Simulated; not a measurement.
LaBi: elastic-constant calculation (part 2 of 2)

LaBi (Fm-3m, 2 atoms in the cell); DFT, PBEsol, plane waves, PAW, Ueff = 40 eV on La f, no spin polarisation; cutoff 420 eV, 12×12×12 k-mesh, Fermi–Dirac smearing of 0.08 eV. The structure derives from an entry of the Crystallography Open Database. Some settings of this run were made unusual or wrong on purpose.

Geometry of the input (Å; fractional positions):
```
0.0000  3.2783  3.2783
3.2783  0.0000  3.2783
3.2783  3.2783  0.0000
La 0.0000  0.0000  0.0000
Bi 0.5000  0.5000  0.5000
```

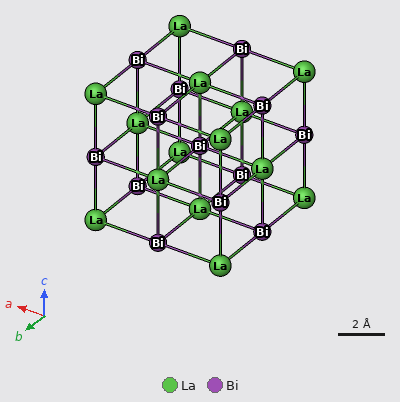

Fig. 1: The structure (ball-and-stick view of the cell 4 times as large as that of the calculation, set on its symmetry axes, seen at an oblique angle).

### Log, continued
```
SCF iter   1: F=—  HF=-18404.869686 eV  |F-HF|=—  |Δ(HF+E_count)|=         —  Δρ=1.21e-5  dr2=2.92e-9  ethr=1.00e-12  ⟨swp⟩=15.5  Hψ=30125  notcnv=0
preconditioner: auto → Kerker (q_TF=auto, 2.314 Å⁻¹)  [metal: Δε(μ)=0.050 eV  Ē_g=6.498 eV  σ=0.080 eV  W_gap=0.15  n_scr=14 (ndim 8)  ℏωp=12.6 eV  f_vac=0.000  D(μ)=0.33/eV (n_scr^D=0)]
SCF iter   2: F=—  HF=-18404.869686 eV  |F-HF|=—  |Δ(HF+E_count)|=   7.68e-8  Δρ=6.15e-6  dr2=8.63e-10  ethr=1.00e-12  ⟨swp⟩=3.3  Hψ=5736  notcnv=0
SCF iter   3: F=—  HF=-18404.869686 eV  |F-HF|=—  |Δ(HF+E_count)|=   2.64e-8  Δρ=1.68e-7  dr2=1.30e-11  ethr=1.00e-12  ⟨swp⟩=3.5  Hψ=5122  notcnv=0
SCF iter   4: F=—  HF=-18404.869686 eV  |F-HF|=—  |Δ(HF+E_count)|=  1.09e-11  Δρ=1.98e-8  dr2=3.79e-13  ethr=5.02e-14 (applied; sched 1.00e-12)  ⟨swp⟩=3.0  Hψ=5104  notcnv=0
SCF iter   5: F=-18404.869686 eV  HF=-18404.869686 eV  |F-HF|=7.28e-12  |Δ(HF+E_count)|=  7.28e-12  Δρ=6.33e-9  dr2=3.25e-14  ethr=1.00e-12  ⟨swp⟩=6.2  Hψ=13090  notcnv=0
SCF 5 converged in 5 iterations: F = -18404.869686 eV  dr2 = 3.25e-14
Crystal: 2 atoms, lattice volume = 70.462 Å³
Basis set: ecut = 420 eV, 1387 PW (Γ), exchange–correlation on 64×64×64 points (8 copies of the dense FFT grid, shifted against one another)
Symmetry: 8 space group operations
k-points: 280 of 1728
iter 1 solved again at ethr=5.98e-7 eV; its pass at ethr=3.10e-3 eV (dr2=1.55e-4 eV) is discarded
SCF iter   1: F=—  HF=-18404.876679 eV  |F-HF|=—  |Δ(HF+E_count)|=         —  Δρ=4.42e-4  dr2=1.16e-4  ethr=5.98e-7  ⟨swp⟩=5.2  Hψ=43637  notcnv=0
preconditioner: auto → Kerker (q_TF=auto, 2.311 Å⁻¹)  [metal: Δε(μ)=0.029 eV  Ē_g=6.466 eV  σ=0.080 eV  W_gap=0.09  n_scr=14 (ndim 8)  ℏωp=12.5 eV  f_vac=0.000  D(μ)=0.33/eV (n_scr^D=0)]
SCF iter   2: F=—  HF=-18404.876665 eV  |F-HF|=—  |Δ(HF+E_count)|=   1.45e-5  Δρ=2.69e-4  dr2=4.46e-5  ethr=4.46e-7  ⟨swp⟩=1.9  Hψ=5405  notcnv=0
SCF iter   3: F=—  HF=-18404.876659 eV  |F-HF|=—  |Δ(HF+E_count)|=   5.33e-6  Δρ=2.11e-5  dr2=1.75e-7  ethr=1.72e-7  ⟨swp⟩=2.9  Hψ=8265  notcnv=0
SCF iter   4: F=—  HF=-18404.876656 eV  |F-HF|=—  |Δ(HF+E_count)|=   3.42e-6  Δρ=5.83e-6  dr2=2.01e-8  ethr=6.74e-10  ⟨swp⟩=3.1  Hψ=10515  notcnv=0
SCF iter   5: F=—  HF=-18404.876656 eV  |F-HF|=—  |Δ(HF+E_count)|=   1.49e-8  Δρ=1.17e-6  dr2=1.28e-9  ethr=7.74e-11  ⟨swp⟩=3.0  Hψ=7937  notcnv=0
SCF iter   6: F=—  HF=-18404.876656 eV  |F-HF|=—  |Δ(HF+E_count)|=  1.96e-10  Δρ=3.43e-7  dr2=2.19e-10  ethr=4.93e-12  ⟨swp⟩=2.7  Hψ=8164  notcnv=0
SCF iter   7: F=—  HF=-18404.876656 eV  |F-HF|=—  |Δ(HF+E_count)|=  1.09e-10  Δρ=7.67e-8  dr2=6.68e-12  ethr=8.41e-13 (applied; sched 1.00e-12)  ⟨swp⟩=3.3  Hψ=8158  notcnv=0
SCF iter   8: F=—  HF=-18404.876656 eV  |F-HF|=—  |Δ(HF+E_count)|=    0.00e0  Δρ=1.88e-8  dr2=2.38e-13  ethr=2.57e-14 (applied; sched 1.00e-12)  ⟨swp⟩=3.5  Hψ=10095  notcnv=0
SCF iter   9: F=-18404.876656 eV  HF=-18404.876656 eV  |F-HF|=7.28e-12  |Δ(HF+E_count)|=  7.28e-12  Δρ=4.10e-9  dr2=8.41e-15  ethr=1.00e-12  ⟨swp⟩=6.1  Hψ=21553  notcnv=0
SCF 6 converged in 9 iterations: F = -18404.876656 eV  dr2 = 8.41e-15
iter 1 solved again at ethr=2.28e-9 eV; its pass at ethr=3.10e-3 eV (dr2=5.93e-7 eV) is discarded
SCF iter   1: F=—  HF=-18404.876655 eV  |F-HF|=—  |Δ(HF+E_count)|=         —  Δρ=4.35e-5  dr2=4.70e-7  ethr=2.28e-9  ⟨swp⟩=3.5  Hψ=37923  notcnv=0
preconditioner: auto → Kerker (q_TF=auto, 2.311 Å⁻¹)  [metal: Δε(μ)=0.030 eV  Ē_g=6.466 eV  σ=0.080 eV  W_gap=0.09  n_scr=14 (ndim 8)  ℏωp=12.5 eV  f_vac=0.000  D(μ)=0.33/eV (n_scr^D=0)]
SCF iter   2: F=—  HF=-18404.876656 eV  |F-HF|=—  |Δ(HF+E_count)|=   9.50e-7  Δρ=2.33e-5  dr2=1.74e-7  ethr=1.81e-9  ⟨swp⟩=2.0  Hψ=6085  notcnv=0
SCF iter   3: F=—  HF=-18404.876656 eV  |F-HF|=—  |Δ(HF+E_count)|=   3.17e-7  Δρ=2.72e-6  dr2=1.99e-9  ethr=6.69e-10  ⟨swp⟩=3.0  Hψ=6295  notcnv=0
SCF iter   4: F=—  HF=-18404.876656 eV  |F-HF|=—  |Δ(HF+E_count)|=   4.25e-9  Δρ=4.35e-7  dr2=4.48e-11  ethr=7.66e-12  ⟨swp⟩=3.2  Hψ=9756  notcnv=0
SCF iter   5: F=—  HF=-18404.876656 eV  |F-HF|=—  |Δ(HF+E_count)|=  1.09e-10  Δρ=8.75e-8  dr2=5.48e-12  ethr=1.72e-13 (applied; sched 1.00e-12)  ⟨swp⟩=3.2  Hψ=9716  notcnv=0
SCF iter   6: F=—  HF=-18404.876656 eV  |F-HF|=—  |Δ(HF+E_count)|=  3.64e-12  Δρ=2.21e-8  dr2=5.75e-13  ethr=2.11e-14 (applied; sched 1.00e-12)  ⟨swp⟩=3.2  Hψ=9760  notcnv=0
SCF iter   7: F=-18404.876656 eV  HF=-18404.876656 eV  |F-HF|=7.28e-12  |Δ(HF+E_count)|=  3.64e-12  Δρ=6.05e-9  dr2=3.48e-14  ethr=1.00e-12  ⟨swp⟩=6.7  Hψ=21934  notcnv=0
SCF 7 converged in 7 iterations: F = -18404.876656 eV  dr2 = 3.48e-14
Crystal: 2 atoms, lattice volume = 70.465 Å³
SCF iter   1: F=—  HF=-18404.877358 eV  |F-HF|=—  |Δ(HF+E_count)|=         —  Δρ=9.37e-6  dr2=1.42e-9  ethr=1.00e-12  ⟨swp⟩=15.2  Hψ=50260  notcnv=0
preconditioner: auto → Kerker (q_TF=auto, 2.311 Å⁻¹)  [metal: Δε(μ)=0.048 eV  Ē_g=6.466 eV  σ=0.080 eV  W_gap=0.15  n_scr=14 (ndim 8)  ℏωp=12.5 eV  f_vac=0.000  D(μ)=0.33/eV (n_scr^D=0)]
SCF iter   2: F=—  HF=-18404.877358 eV  |F-HF|=—  |Δ(HF+E_count)|=   6.81e-8  Δρ=4.74e-6  dr2=3.95e-10  ethr=1.00e-12  ⟨swp⟩=1.9  Hψ=7733  notcnv=0
SCF iter   3: F=—  HF=-18404.877358 eV  |F-HF|=—  |Δ(HF+E_count)|=   2.33e-8  Δρ=7.34e-8  dr2=7.50e-12  ethr=1.00e-12  ⟨swp⟩=2.1  Hψ=5811  notcnv=0
SCF iter   4: F=—  HF=-18404.877358 eV  |F-HF|=—  |Δ(HF+E_count)|=  3.64e-12  Δρ=1.80e-8  dr2=4.51e-13  ethr=2.89e-14 (applied; sched 1.00e-12)  ⟨swp⟩=3.3  Hψ=9219  notcnv=0
SCF iter   5: F=-18404.877358 eV  HF=-18404.877358 eV  |F-HF|=0.00e0  |Δ(HF+E_count)|=  3.64e-12  Δρ=5.28e-9  dr2=2.18e-14  ethr=1.00e-12  ⟨swp⟩=6.3  Hψ=21822  notcnv=0
SCF 8 converged in 5 iterations: F = -18404.877358 eV  dr2 = 2.18e-14
SCF iter   1: F=—  HF=-18404.877358 eV  |F-HF|=—  |Δ(HF+E_count)|=         —  Δρ=9.37e-6  dr2=1.42e-9  ethr=1.00e-12  ⟨swp⟩=15.2  Hψ=50657  notcnv=0
SCF iter   2: F=—  HF=-18404.877358 eV  |F-HF|=—  |Δ(HF+E_count)|=   6.80e-8  Δρ=4.74e-6  dr2=3.95e-10  ethr=1.00e-12  ⟨swp⟩=2.0  Hψ=7977  notcnv=0
SCF iter   3: F=—  HF=-18404.877358 eV  |F-HF|=—  |Δ(HF+E_count)|=   2.34e-8  Δρ=7.44e-8  dr2=7.69e-12  ethr=1.00e-12  ⟨swp⟩=2.0  Hψ=5673  notcnv=0
SCF iter   4: F=—  HF=-18404.877358 eV  |F-HF|=—  |Δ(HF+E_count)|=  7.28e-12  Δρ=1.69e-8  dr2=3.67e-13  ethr=2.96e-14 (applied; sched 1.00e-12)  ⟨swp⟩=3.2  Hψ=9489  notcnv=0
SCF iter   5: F=-18404.877358 eV  HF=-18404.877358 eV  |F-HF|=0.00e0  |Δ(HF+E_count)|=    0.00e0  Δρ=5.41e-9  dr2=2.22e-14  ethr=1.00e-12  ⟨swp⟩=6.3  Hψ=22057  notcnv=0
SCF 9 converged in 5 iterations: F = -18404.877358 eV  dr2 = 2.22e-14
SCF converged after 11 iterations
Free energy (F): -18404.877589 eV
Harris-Foulkes:  -18404.877589 eV  (|F-HF|=7.28e-12)
Internal energy: -18404.870377 eV  (E = F + TS)
E sigma→0 (E₀):  -18404.873983 eV
Entropy (-TS):   -0.007212 eV (-3.606 meV/atom)
Fermi energy:    10.489394 eV
--- Per-component energies (eV) ---
  E_band       = -145.356754
  E_kinetic    = 497.210579
  E_local      = -1933.176176  (includes V_loc(G=0)·N_el)
  E_nonlocal   = 654.093024
  E_hartree    = 639.643119
  E_xc         = -288.833269
  E_vxc        = -291.863535  (∫ρ·V_xc dr)
  E_hubbard    = 0.084831  (on-site DFT+U / exact-exchange correction)
  E_vhub       = 0.084796  (the Hubbard potential's part of the band-sum identity)
  E_paw        = -15837.283102  (= ΣΔE_a)
  E_vpaw       = -350.991200  (= ΣTr[D̂ρ^β])
  E_aug_tail   = -0.000475  (compensation charges beyond the density's cutoff)
  E_ewald      = -2136.868168
  E_core_change = 0.259262  (= ΣΔE_core)
  E_smearing   = -0.007212  (= −TS)
  E_closure    = 0.000000  (closes the sum)
  Σ components = -18404.877589   (vs F -18404.877589, Δ=0.00e0)
--- Forces (eV/Å), atoms counted from 1 ---
  atom   1  La    -0.00000000    -0.00000000    -0.00000000
  atom   2  Bi     0.00000000    -0.00000000     0.00000000
  max |Σ_I F_I| component: 1.91e-28 eV/Å
--- Stress (GPa, compression-positive) ---
        1.648363       0.000000       0.000000
        0.000000       1.648363      -0.000000
       -0.000000       0.000000       1.648363
  P = ⅓ Tr σ = 1.6484 GPa (16.484 kbar)
--- Band table (eV; the first three rows and the last of 72) ---
  k-point 0: bands = ["-22.7746", "-11.4627", "-11.4627", "-11.4075", "-11.4075", "-11.4075", "-6.3244", "-6.3244", "-6.3244", "-0.3115", "11.2781", "11.2781", "11.2781", "11.3359", "11.3359", "11.3359", "12.1312"]
  k-point 1: bands = ["-22.7735", "-11.4638", "-11.4638", "-11.4074", "-11.4070", "-11.4070", "-6.3490", "-6.3218", "-6.3218", "-0.2435", "10.3498", "10.6462", "10.6462", "11.5025", "11.5025", "11.6768", "12.7938"]
  k-point 2: bands = ["-22.7705", "-11.4668", "-11.4668", "-11.4070", "-11.4054", "-11.4054", "-6.4144", "-6.3147", "-6.3147", "-0.0543", "9.2696", "9.9157", "9.9157", "11.7424", "11.7424", "11.8220", "13.8611"]
  k-point 71: bands = ["-22.7542", "-11.4709", "-11.4515", "-11.4030", "-11.4030", "-11.3955", "-6.4746", "-6.4746", "-6.4093", "0.3842", "8.4685", "8.7140", "8.7140", "12.6849", "12.6849", "13.8563", "13.9065"]
Occupation matrices written to [file]
--- Elastic constants: 2 strain directions × 4 members + reference (group order 48) ---
  dense FFT box of the reference and of every strained cell: 32×32×32
  strains applied: 11, 23; error gains: componentwise 1.00 (the most a stress slope's error grows in a printed constant), spectral 1.73 (1 for all six strains in a standard setting)
  C = ∂σ_k/∂η_j (tension-positive GPa; Voigt order 11 22 33 23 13 12):
       144.874     14.211     14.211      0.000      0.000      0.000
        14.211    144.874     14.211      0.000      0.000      0.000
        14.211     14.211    144.874      0.000      0.000     -0.000
         0.000     -0.000     -0.000     15.805     -0.000      0.000
         0.000     -0.000     -0.000      0.000     15.805      0.000
        -0.000     -0.000     -0.000     -0.000     -0.000     15.805
  reference stress σ⁰ (GPa):     -1.648     -1.648     -1.648      0.000     -0.000     -0.000
  C* (energy form; C + prestress term) asymmetry max|C*_kj − C*_jk| = 1.066e-14 GPa — a small one proves nothing (zero by symmetry where the batch's group is 432, −43m or m−3m); a large one is finite-difference/SCF noise where every solve meets its electron count
  moduli (Voigt/Reuss/Hill, GPa): K = 57.77/57.77/57.77   G = 35.62/22.68/29.15   E = 74.86   ν = 0.284
  mechanically stable: yes (min eigenvalue of sym C = 15.80 GPa)
  strain η (Voigt 11):  stress-route row diagonal C_11 = 144.87 GPa, energy-path curvature d²(F+E_count+ΔE)/dδ²/Ω₀ = 144.87 GPa
    cells at ±δ against ±2δ: C11 145.04 and 145.54 GPa, apart by 0.35 % of the column's largest entry
         δ    σ_11 (GPa)             F (eV)   n_scf  n_hpsi   n_pw
    -1.600e-2      -4.2014      -18404.8572918      11   86094   1377   relax 0 steps, max|allowed force component| 1.10e-29 eV/Å
    -8.000e-3      -2.8647      -18404.8696862       5   62563   1383   relax 0 steps, max|allowed force component| 6.35e-29 eV/Å
     8.000e-3      -0.5440      -18404.8814168       5   61412   1411   relax 0 steps, max|allowed force component| 1.60e-29 eV/Å
     1.600e-2       0.4559      -18404.8815430       8   67471   1419   relax 0 steps, max|allowed force component| 6.51e-30 eV/Å
  strain η (Voigt 23):  stress-route row diagonal C_44 = 15.80 GPa, energy-path curvature d²(F+E_count+ΔE)/dδ²/Ω₀ = 16.63 GPa
    cells at ±δ against ±2δ: C44 15.80 and 15.78 GPa, apart by 0.13 % of the column's largest entry
         δ    σ_23 (GPa)             F (eV)   n_scf  n_hpsi   n_pw
    -1.600e-2      -0.2524      -18404.8766559       9  129543   1397   relax 0 steps, max|allowed force component| 7.73e-29 eV/Å
    -8.000e-3      -0.1264      -18404.8773581       5  101723   1399   relax 0 steps, max|allowed force component| 1.81e-28 eV/Å
     8.000e-3       0.1264      -18404.8773581       5  100655   1399   relax 0 steps, max|allowed force component| 2.18e-28 eV/Å
     1.600e-2       0.2524      -18404.8766559       7  107303   1397   relax 0 steps, max|allowed force component| 6.31e-30 eV/Å
```

The run behind this (2 atoms in its input) took 2.7 min of wall time on one thread of Intel Xeon Platinum 8488C (Sapphire Rapids), with a peak memory of 0.97 GiB. Command: `dft run input.yaml --threads 1 --pin off --max-ram 2048MiB --backend cpu --events-out ev --progress --plain --runs-dir out`. The host was shared, so the time is rough. The program was a development build.
